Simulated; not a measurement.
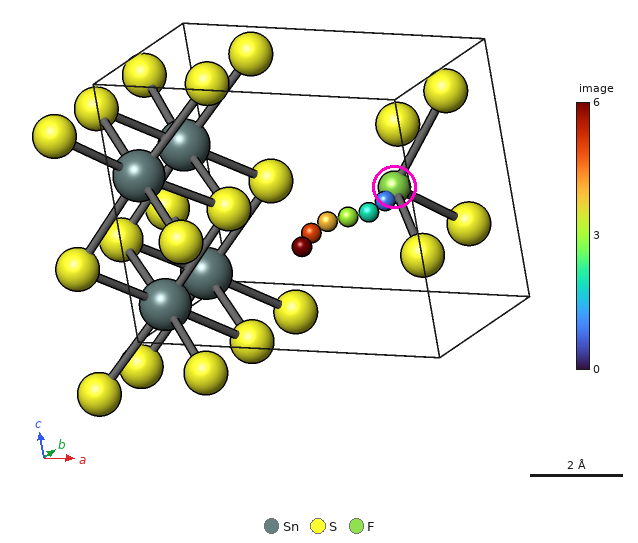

NEB run on a defect cell of composition Sn₄S₈F (cell charge −1) (13 atoms in the cell). Images are numbered from 0 (start) to 6 (end). The start is drawn whole; smaller spheres mark the moving atoms (F) in the later images, joined by lines and coloured by the number of the image. The picture is a ball-and-stick view of the simulation cell (origin moved), seen slightly off an axis. The moving atom is ringed, with any periodic copies. Bonds to atoms that aren't drawn are left out.

All numbers below come from DFT PBE, scalar-relativistic, plane waves, PAW. Settings: plane-wave cutoff 420 eV; k-point mesh 2 × 2 × 2; Gaussian smearing 0.02 eV; 5 movable images; climbing image.

> Describe the path and its energy.

The F atom travels furthest, 2.66 Å from end to end, roughly along [−1 −2 −1], on a path that bends up to 0.23 Å away from the straight line. At the highest image its nearest neighbour (S) is 2.30 Å away, against 2.49 Å at the start, and the surrounding atoms stand up to 0.09 Å off the mean of their end positions. The barrier is about 0.201 eV in both directions, with image 3 at the top; the ends have the same energy. The band converged in 5 iterations, with a climbing image at the top.

Limits of the set-up: the periodic images lie only 6.8 Å apart, so the values are limited by the cell's size; the cell is charged, on a uniform background, and energies carry no finite-size correction.

The run took 86 s on 4 threads of Arm Neoverse V2 (shared host), peak memory 1.6 GiB.
